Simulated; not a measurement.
System: VO₂ (slab).

Input

```
crystal:
  lattice:
    - [2.8383680537, 0.0, 0.0]
    - [0.0, 6.4821129199, 0.0]
    - [0.0, 0.0, 27.3161072223]
  atoms:
    - { symbol: O, position: [0.0, 0.0, 0.2745632802] }
    - { symbol: V, position: [0.0, 0.5, 0.3220249814], spin: 0.92 }
    - { symbol: V, position: [0.5, 0.0, 0.3220249814], spin: 0.92 }
    - { symbol: O, position: [0.5, 0.2999928515, 0.3220249814] }
    - { symbol: O, position: [0.5, 0.7000071485, 0.3220249814] }
    - { symbol: O, position: [0.0, 0.0, 0.3694866827] }
    - { symbol: O, position: [0.0, 0.5, 0.3932132925] }
    - { symbol: V, position: [0.0, 0.0, 0.4406749938], spin: 0.92 }
    - { symbol: V, position: [0.5, 0.5, 0.4406749938], spin: 0.92 }
    - { symbol: O, position: [0.5, 0.7999928515, 0.4406749938] }
    - { symbol: O, position: [0.5, 0.2000071485, 0.4406749938] }
    - { symbol: O, position: [0.0, 0.5, 0.4881366951] }
    - { symbol: O, position: [0.0, 0.0, 0.5118633049] }
    - { symbol: V, position: [0.0, 0.5, 0.5593250062], spin: 0.92 }
    - { symbol: V, position: [0.5, 0.0, 0.5593250062], spin: 0.92 }
    - { symbol: O, position: [0.5, 0.2999928515, 0.5593250062] }
    - { symbol: O, position: [0.5, 0.7000071485, 0.5593250062] }
    - { symbol: O, position: [0.0, 0.0, 0.6067867075] }
    - { symbol: O, position: [0.0, 0.5, 0.6305133173] }
    - { symbol: V, position: [0.0, 0.0, 0.6779750186], spin: 0.92 }
    - { symbol: V, position: [0.5, 0.5, 0.6779750186], spin: 0.92 }
    - { symbol: O, position: [0.5, 0.7999928515, 0.6779750186] }
    - { symbol: O, position: [0.5, 0.2000071485, 0.6779750186] }
    - { symbol: O, position: [0.0, 0.5, 0.7254367198] }
basis:
  ecutwfc: 420
kpoints:
  mp_grid: { grid: [12, 6, 1] }
hamiltonian:
  xc: pbe
scf:
  occupations: { method: gaussian, width: 0.1 }
output:
  forces: true
  eigenvalues: true
  populations: true
  write_density: true
  write_potential: true
  elf: true
  volumetric_format: npy
magnetization:
  spin_polarized: true
relax:
  adjacent_minimum: "off"
  f_tol: 0.02
  max_steps: 60
efield:
  axis: 3
  dipole_correction: true
  ramp_width: 0.04
checkpoint:
  read: start.run
  write: ck
  compress: false
  write_wavefunctions: false
  write_every: 100000
```

Launched as:

```sh
dft run input.yaml --threads 4 --pin off --max-ram 8192MiB --backend cpu --events-out ev --progress --plain --runs-dir out
```

The fields are those of the relaxed geometry.

Spin-polarised.

Method: DFT PBE, scalar-relativistic, plane waves, PAW.

What will maps of the valence pseudo-density, electron localisation function and spin density show?

Answer. V–O (1.73 Å): the density is about 1.3 e/Å³ at the midpoint; the ELF peaks at about 0.80 in the valence shell of O, 0.5 Å from its nucleus, and is about 0.30 at the midpoint (no localised pair shows between them).
V–O (1.82 Å): ρ at the midpoint is about 0.98 e/Å³; the ELF peaks at about 0.80 in the valence shell of O, 0.6 Å from its nucleus, and is about 0.25 at the midpoint: no shared electron pair shows on this line.
The largest spin moments sit on V: +0.9 μB (×2) and +0.7 μB (×6) in one cell of 24 atoms, with smaller moments on O (up to −0.09 μB): parallel main moments (a ferromagnetic arrangement) in this solution. The cell of the calculation (24 atoms) carries 8.0 μB of net spin moment.

Does the calculation give a band gap?

Answer. It is metallic or semimetallic at this level of theory: no gap opens.

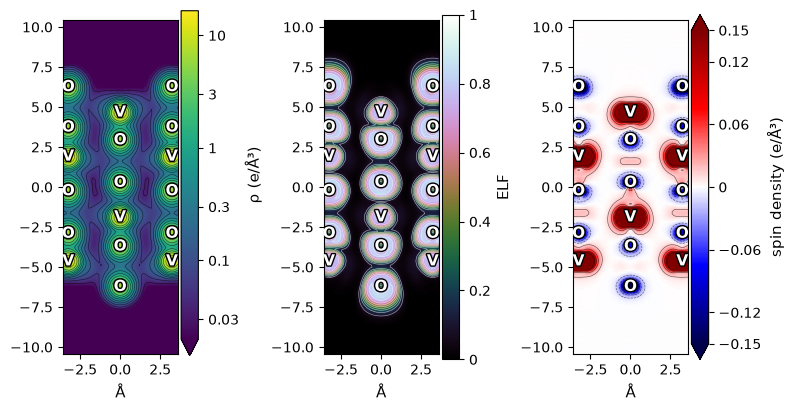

Computed valence pseudo-density, electron localisation function and spin density on the (100) plane of the calculation cell, a cut from vacuum to vacuum, in this order. 

In a PAW calculation such maps are meaningful between the atoms, not at the nuclei.

A run of the PBE relaxation behind this (24 atoms in its input) took 17 min (wall time) on 4 threads of Intel Xeon Platinum 8488C (Sapphire Rapids), with a peak memory of 3.3 GiB. The host was shared, and the program was a development build.
